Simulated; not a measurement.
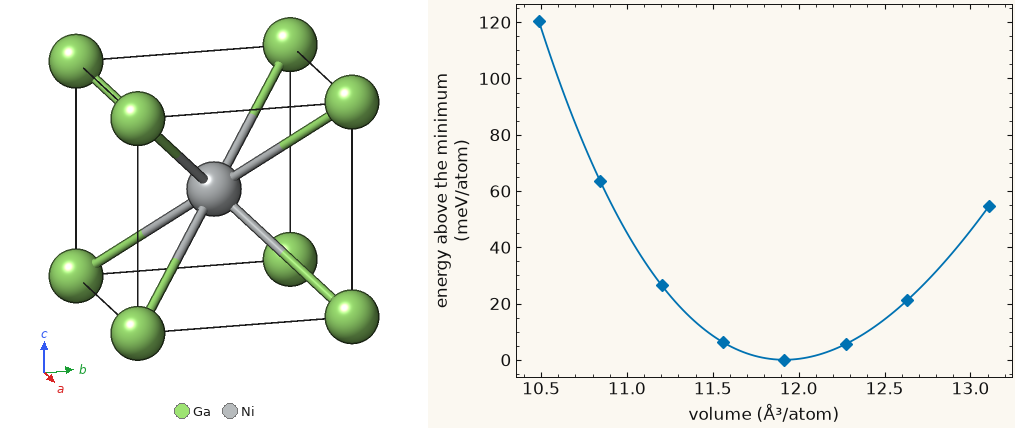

The plot gives the computed energy above the minimum against volume for GaNi, space group Pm-3m (No. 221). The conventional cell is drawn beside the plot.

Structure:
```cif
data_structure
_symmetry_space_group_name_H-M 'P 1'
_symmetry_Int_Tables_number 1
_cell_length_a 2.8779
_cell_length_b 2.8779
_cell_length_c 2.8779
_cell_angle_alpha 90.000
_cell_angle_beta 90.000
_cell_angle_gamma 90.000
_cell_volume 23.83
loop_
_atom_site_label
_atom_site_type_symbol
_atom_site_fract_x
_atom_site_fract_y
_atom_site_fract_z
_atom_site_occupancy
Ga1 Ga 0.00000 0.00000 0.00000 1
Ni1 Ni 0.50000 0.50000 0.50000 1
```

Method: third-order Birch-Murnaghan fit to density functional energies at scaled volumes of the given relaxed cell, shape and atoms relaxed at each volume (as far as symmetry leaves them free); energies count from the fitted minimum; plane waves with PAW datasets, Γ-centred k mesh. Level: r2SCAN, no spin polarisation.

- wave cutoff: 500 eV
- k mesh: 14×14×14
- occupations: Gaussian
- smearing width: 0.1 eV

### How stiff is the solid, and where is its volume at rest?

A third-order Birch–Murnaghan fit gives V0 = 11.92 Å³/atom, B0 = 176 GPa and B′ = 4.8.

### Is there a gap?

No, the levels on the k mesh show a metal at every point.

Keep in mind: no spin polarisation, a magnetic state may lie lower.

Wall times with 2 atoms in the input, where recorded: r2SCAN single point (7 runs), 7.1 to 12 s each; r2SCAN cell relaxation, 36 s. They ran on one thread of virtual AMD Turin (Zen 5). Launch command: `dft run input.yaml --threads 1 --pin off --max-ram 2560MiB --backend cpu --events-out ev --progress --plain --runs-dir out`. Each time covers all that its run computed. The hosts were shared, and the program was a development build.
